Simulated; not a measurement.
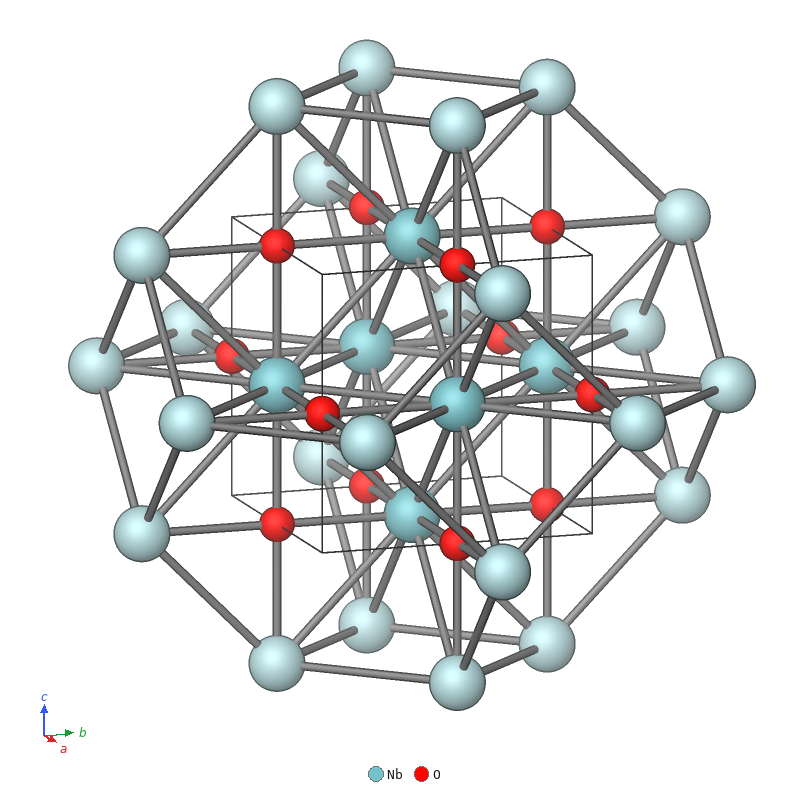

The image is a ball-and-stick drawing of a crystal, viewed slightly off an axis. Lines trace the edges of the conventional unit cell. Every bond is drawn to its end, so some atoms lie outside the box, in fainter colours.

Edges and angles: a = 4.22 Å, b = 4.22 Å, c = 4.22 Å, α = 90.00°, β = 90.00°, γ = 90.00°.

**Which compound is drawn?**

NbO. The cell holds 3 Nb, 3 O, counting shared atoms by their share.

**State the space group and its number.**

Pm-3m (No. 221), with Nb on 3c and O on 3d.

**How many bonded neighbours has each element?**

As the bonds are drawn, the neighbour counts come to Nb 12 and O 4.

The structure was taken from a structure listed in the Materials Project. Relaxation method: DFT r2SCAN, scalar-relativistic, plane waves, PAW.

Cost: the r2SCAN cell relaxation behind this (6 atoms in its input) took 26 s of wall time on one thread of Intel Xeon 6975P-C (Granite Rapids), with a peak memory of 0.57 GiB. The host was shared with other jobs. The program was a development build.
